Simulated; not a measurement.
# What a change does: geometry relaxation on BN

System: BN (2 atoms in the cell).
Method of run 1: DFT r2SCAN, scalar-relativistic, plane waves, PAW, no spin polarisation.

The structure derives from a Materials Project entry. Text and figures count atoms from 1; the logs count them from 0 in places.

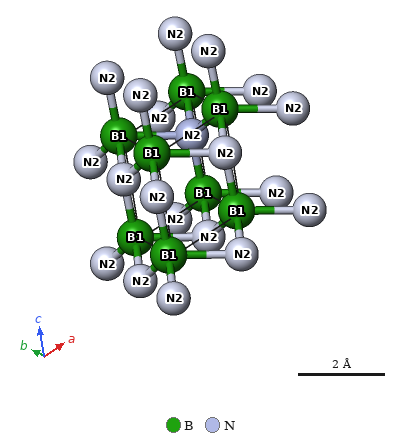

Figure 1. The input geometry (ball-and-stick view of the cell of the calculation, seen slightly off an axis; neighbours outside the cell are drawn fainter; atoms are numbered from 1 in the order of the input). Near neighbours in the crystal (not all of them lie inside the picture): B has 4 N at 1.33 to 1.75 Å; N has 4 B at 1.33 to 1.75 Å.

**The input, run 1**
```yaml
crystal:
  lattice:
    - [0.0, 1.8048137555, 1.8048137555]
    - [1.8048137555, 0.0, 1.8048137555]
    - [1.8048137555, 1.8048137555, 0.0]
  atoms:
    - { symbol: B, position: [-0.0361197502, 0.0590398239, 0.0189903136] }
    - { symbol: "N", position: [0.7861197502, 0.6909601761, 0.7310096864] }
basis:
  ecutwfc: 500
kpoints:
  mp_grid: { grid: [10, 10, 10] }
hamiltonian:
  xc: r2scan
scf:
  occupations: { method: gaussian, width: 0.05 }
output:
  forces: true
  stress: true
  eigenvalues: true
relax:
  adjacent_minimum: "off"
  f_tol: 0.01
  max_steps: 80
  cell: { stress_tol: 0.1 }
```

Command:
```bash
dft run input.yaml --threads 1 --pin off --max-ram 2560MiB --backend cpu --events-out ev --progress --plain --runs-dir out
```

Hardware: 1 thread of Arm Neoverse V1, 24 GiB of memory available, shared host.

**Output, shortened to warnings, some set-up lines, iterations and results (run 1)**
```
Basis set: ecut = 500 eV, 307 PW (Γ), exchange–correlation on 80×80×80 points (64 copies of the dense FFT grid, shifted against one another)
Symmetry: 1 space group operations
k-points: 504 of 1000 (time reversal used)
Initial density: superposition of atomic densities (neutral atoms: chi_scale 0, normalization atom), corrected by the library's trained network
[...]
SCF iter   1: F=—  HF=-542.746967 eV  |F-HF|=—  |Δ(HF+E_count)|=         —  Δρ=1.37e-2  dr2=1.71e-2  dr2_τ=3.79e-1  ethr=1.77e-3  ⟨swp⟩=4.7  Hψ=26832  notcnv=0
SCF iter   2: F=—  HF=-542.826934 eV  |F-HF|=—  |Δ(HF+E_count)|=   8.00e-2  Δρ=6.93e-3  dr2=2.02e-3  dr2_τ=3.48e-4  ethr=2.13e-4  ⟨swp⟩=2.0  Hψ=12096  notcnv=0
SCF iter   3: F=—  HF=-542.827460 eV  |F-HF|=—  |Δ(HF+E_count)|=   5.26e-4  Δρ=2.06e-3  dr2=1.74e-4  dr2_τ=3.58e-5  ethr=2.52e-5  ⟨swp⟩=1.1  Hψ=4167  notcnv=0
SCF iter   4: F=—  HF=-542.827533 eV  |F-HF|=—  |Δ(HF+E_count)|=   7.37e-5  Δρ=1.64e-4  dr2=1.56e-6  dr2_τ=2.57e-7  ethr=2.18e-6  ⟨swp⟩=1.8  Hψ=5283  notcnv=0
SCF iter   5: F=—  HF=-542.827534 eV  |F-HF|=—  |Δ(HF+E_count)|=   6.51e-7  Δρ=4.85e-5  dr2=1.92e-7  dr2_τ=1.30e-8  ethr=1.95e-8  ⟨swp⟩=2.2  Hψ=5836  notcnv=0
[... 38 lines ...]
SCF iter   1: F=—  HF=-544.006605 eV  |F-HF|=—  |Δ(HF+E_count)|=         —  Δρ=4.88e-6  dr2=2.37e-9  dr2_τ=7.63e-10  ethr=6.15e-9  ⟨swp⟩=3.0  Hψ=39692  notcnv=0
SCF iter   2: F=—  HF=-544.006605 eV  |F-HF|=—  |Δ(HF+E_count)|=  7.25e-10  Δρ=1.86e-6  dr2=1.55e-10  dr2_τ=1.27e-10  ethr=2.97e-11  ⟨swp⟩=2.2  Hψ=5915  notcnv=0
SCF iter   3: F=-544.006605 eV  HF=-544.006605 eV  |F-HF|=2.94e-11  |Δ(HF+E_count)|=  3.94e-11  Δρ=8.42e-7  dr2=2.90e-11  dr2_τ=4.77e-12  ethr=1.00e-12  ⟨swp⟩=4.7  Hψ=16567  …
SCF 7 converged in 3 iterations: F = -544.006605 eV  dr2 = 2.90e-11
relax step   7: F+E_penalty+E_count = -544.00660517 eV  Δ(F+E_penalty+E_count) = -9.238e-10 eV  max|allowed force component| = 9.051e-6 eV/Å  Δτ_max = 0.0000 Å  P = -0.010 …
basis re-selected at this cell: Δ(F+E_penalty+E_count) = -9.238e-10 eV, ΔP = -0.012 GPa vs the last step (what re-selecting the basis moved, of the pressure what is left beyond the Pulay correction that the steps carried, after the strain that the cell walked since its last selection, with what the …
SCF converged after 3 iterations
Free energy (F): -544.006605 eV
Harris-Foulkes:  -544.006605 eV  (|F-HF|=2.94e-11)
Internal energy: -544.006605 eV  (E = F + TS)
E sigma→0 (E₀):  -544.006605 eV
Fermi energy:    13.580416 eV
--- Per-component energies (eV) ---
  E_band       = 22.321245
  E_kinetic    = 186.164047
  E_local      = -174.780891  (includes V_loc(G=0)·N_el)
  E_nonlocal   = 55.885954
  E_hartree    = 49.523625
  E_xc         = -92.365618
  E_vxc        = -127.839460  (∫ρ·V_xc dr)
  E_paw        = -209.481406  (= ΣΔE_a)
  E_vpaw       = -23.156180  (= ΣTr[D̂ρ^β])
  E_aug_tail   = 0.000018  (compensation charges beyond the density's cutoff)
  E_vtau       = 7.000483  (kinetic-family band-sum trace: ∫τ·v_τ [+ j·A + Jᵃ·Aᵃ] dr)
  E_ewald      = -358.904327
  E_core_change = -0.048007  (= ΣΔE_core)
  E_smearing   = -0.000000  (= −TS)
  E_closure    = 0.000000  (closes the sum)
  Σ components = -544.006605   (vs F -544.006605, Δ=0.00e0)
--- Forces (eV/Å), atoms counted from 1 ---
  atom   1  B      0.00000306    -0.00000902    -0.00000196
  atom   2  N     -0.00000330     0.00000908     0.00000192
  max |Σ_I F_I| component: 2.46e-7 eV/Å
--- Stress (GPa, compression-positive) ---
       -0.010541      -0.000066       0.000062
       -0.000066      -0.009088      -0.000175
        0.000062      -0.000175      -0.009949
  P = ⅓ Tr σ = -0.0099 GPa (-0.099 kbar)
--- Relaxed structure (6 steps of the walk, 6 accepted, 1 SCFs on fresh bases) ---
  F+E_penalty+E_count = -544.00660517 eV   max|allowed force component| = 9.051e-6 eV/Å   (the final SCF, on the basis selected at the relaxed cell)
  cell:  # Å, volume = 11.7592 Å³
    - [-1.0836645169971576e-9, 1.8048809936006192, 1.8048834284968773]
    - [1.804884623191461, 4.805937389996033e-7, 1.8048829468194738]
    - [1.804884875103298, 1.8048807638350526, 2.28681902210331e-7]
  atoms:
    - { symbol: B, position: [8.157144560839442e-8, -5.963983701855033e-8, 2.093234159624014e-8] }
[...]
```

For run 2 the input was changed thus:
```diff
+  precision: f64
+  pseudopotentials: { kind: nc, accuracy: standard }
+  eigensolver: { kind: davidson }
```

Predict how the results change.

The total energies belong to different models, so their difference says nothing on which is more stable or more accurate. The gap on the mesh goes from 5.00 to 4.82 eV. The volume per atom goes from 5.88 to 6.07 Å³. The SCF takes 98 iterations over all geometry steps against 34. On the same kind of shared host run 2 took about 2.9 times as long. The two runs start from different initial densities, which also moves the count.

**Output, shortened to warnings, some set-up lines, iterations and results (run 2)**
```
Warning: basis.ecutwfc = 500 eV is below the records' recommended 1142.878222 eV, and the density's cutoff is lower with it unless basis.ecutrho_ratio is high enough to keep the records' density cutoff: compare with a run at a higher cutoff
Warning: hamiltonian.xc reads the kinetic-energy density τ on the library's norm-conserving files, and those of B, N were made for PBE. This build holds files of B, N that were made for r²SCAN, which a deck under this functional can read where it names no table (hamiltonian.pseudopotentials.accuracy or source), types no xc_functional and has no exact exchange, max_exx_coeff or level of …
Basis set: ecut = 500 eV, 307 PW (Γ), exchange–correlation on 80×80×80 points (64 copies of the dense FFT grid, shifted against one another)
Symmetry: 1 space group operations
k-points: 504 of 1000 (time reversal used)
Initial density: superposition of atomic densities (chi_scale 0.1, normalization cell, long waves kept (reshape's long-wave potential 0.00 eV rms))
[...]
SCF iter   1: F=—  HF=-363.538332 eV  |F-HF|=—  |Δ(HF+E_count)|=         —  Δρ=1.59e-1  dr2=2.08e0  dr2_τ=8.59e-1  ethr=2.60e-2  ⟨swp⟩=2.0  Hψ=22277  notcnv=0
SCF iter   2: F=—  HF=-363.176489 eV  |F-HF|=—  |Δ(HF+E_count)|=   3.62e-1  Δρ=6.32e-2  dr2=2.08e-1  dr2_τ=2.23e-1  ethr=2.43e-3  ⟨swp⟩=3.0  Hψ=16969  notcnv=0  defer=103
SCF iter   3: F=—  HF=-363.210442 eV  |F-HF|=—  |Δ(HF+E_count)|=   3.40e-2  Δρ=2.29e-2  dr2=2.80e-2  dr2_τ=9.53e-3  ethr=2.43e-3  ⟨swp⟩=2.1  Hψ=8125  notcnv=0  defer=10
SCF iter   4: F=—  HF=-363.212306 eV  |F-HF|=—  |Δ(HF+E_count)|=   1.86e-3  Δρ=2.38e-3  dr2=4.34e-4  dr2_τ=1.32e-4  ethr=3.49e-4  ⟨swp⟩=3.5  Hψ=9681  notcnv=0  defer=140
SCF iter   5: F=—  HF=-363.212323 eV  |F-HF|=—  |Δ(HF+E_count)|=   1.70e-5  Δρ=7.21e-4  dr2=2.93e-5  dr2_τ=2.79e-5  ethr=5.43e-6  ⟨swp⟩=3.2  Hψ=8449  notcnv=0  defer=35
[... 130 lines ...]
SCF iter   2: F=—  HF=-364.447082 eV  |F-HF|=—  |Δ(HF+E_count)|=   6.81e-9  Δρ=5.37e-6  dr2=2.45e-9  dr2_τ=6.29e-10  ethr=1.36e-10  ⟨swp⟩=3.5  Hψ=8375  notcnv=0
SCF iter   3: F=—  HF=-364.447082 eV  |F-HF|=—  |Δ(HF+E_count)|=  2.39e-10  Δρ=1.98e-6  dr2=4.00e-10  dr2_τ=5.18e-10  ethr=3.06e-11  ⟨swp⟩=2.0  Hψ=6048  notcnv=0
SCF iter   4: F=-364.447082 eV  HF=-364.447082 eV  |F-HF|=3.64e-12  |Δ(HF+E_count)|=  1.22e-10  Δρ=3.56e-7  dr2=1.04e-11  dr2_τ=1.04e-11  ethr=1.00e-12  ⟨swp⟩=2.0  Hψ=12102  …
SCF 21 converged in 4 iterations: F = -364.447082 eV  dr2 = 1.04e-11
relax step  21: F+E_penalty+E_count = -364.44708160 eV  Δ(F+E_penalty+E_count) = -1.647e-9 eV  max|allowed force component| = 3.003e-5 eV/Å  Δτ_max = 0.0000 Å  P = +0.001 GPa …
basis re-selected at this cell: Δ(F+E_penalty+E_count) = -1.647e-9 eV, ΔP = -0.004 GPa vs the last step (what re-selecting the basis moved, of the pressure what is left beyond the Pulay correction that the steps carried, after the strain that the cell walked since its last selection, with what the …
SCF converged after 4 iterations
Free energy (F): -364.447082 eV
Harris-Foulkes:  -364.447082 eV  (|F-HF|=3.64e-12)
Internal energy: -364.447082 eV  (E = F + TS)
E sigma→0 (E₀):  -364.447082 eV
Fermi energy:    13.159989 eV
--- Per-component energies (eV) ---
  E_band       = 19.552897
  E_kinetic    = 243.564228
  E_local      = -160.780924  (includes V_loc(G=0)·N_el)
  E_nonlocal   = -20.698237
  E_hartree    = 48.346726
  E_xc         = -119.747225
  E_vxc        = -149.657735  (∫ρ·V_xc dr)
  E_vtau       = 10.432135  (kinetic-family band-sum trace: ∫τ·v_τ [+ j·A + Jᵃ·Aᵃ] dr)
  E_ewald      = -355.131649
  E_smearing   = -0.000000  (= −TS)
  E_closure    = 0.000000  (closes the sum)
  Σ components = -364.447082   (vs F -364.447082, Δ=0.00e0)
--- Forces (eV/Å), atoms counted from 1 ---
  atom   1  B     -0.00001608    -0.00003003     0.00000679
  atom   2  N      0.00001610     0.00003003    -0.00000678
  max |Σ_I F_I| component: 2.08e-8 eV/Å
--- Stress (GPa, compression-positive) ---
        0.001886      -0.000166       0.000589
       -0.000166      -0.000298       0.000210
        0.000589       0.000210       0.000094
  P = ⅓ Tr σ = 0.0006 GPa (0.006 kbar)
--- Relaxed structure (16 steps of the walk, 16 accepted, 5 SCFs on fresh bases) ---
  F+E_penalty+E_count = -364.44708160 eV   max|allowed force component| = 3.003e-5 eV/Å   (the final SCF, on the basis selected at the relaxed cell)
  cell:  # Å, volume = 12.1379 Å³
    - [-8.84468539334972e-7, 1.8240588258131103, 1.8240576406770257]
    - [1.8240514353551807, -1.0490569107741796e-7, 1.8240568611141774]
    - [1.8240530027434407, 1.824059613638522, -1.672293951215909e-6]
  atoms:
    - { symbol: B, position: [3.849515527230667e-8, -1.1129701175647891e-7, 2.8608045869534083e-7] }
    - { symbol: N, position: [0.749999961504845, 0.7500001112970116, 0.7499997139195412] }
```

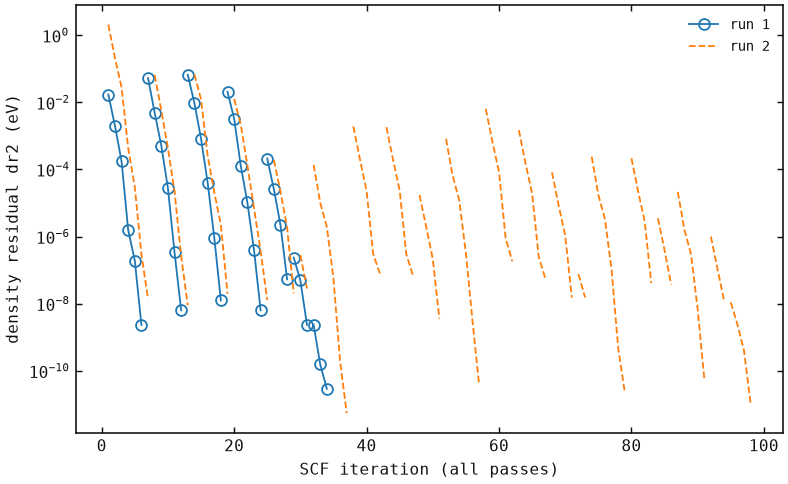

Figure 2. Convergence of the two runs: density residual dr2 against the SCF iteration. A break in a curve parts two SCF passes. Run 1 takes 34 iterations in all, and run 2 takes 98.

**The two runs side by side**

| quantity | run 1 | run 2 |
| --- | --- | --- |
| outcome | converged | converged |
| free energy per atom (eV) | −272.0033 | −182.2235 |
| gap on the mesh (eV) | 5.00 | 4.82 |
| pressure (GPa) | −0.01 | 0.00 |
| volume per atom (Å³) | 5.88 | 6.07 |
| largest force (eV/Å) | 0.000 | 0.000 |
| SCF iterations | 34 | 98 |
| irreducible k-points | 504 | 504 |
| wall time (shared host) | 89 s | 4.3 min |

For run 2: These settings are looser than, or depart from, a standard set-up, so the numbers are not reference values for this system. Warnings: the cutoff is below the recommended one.
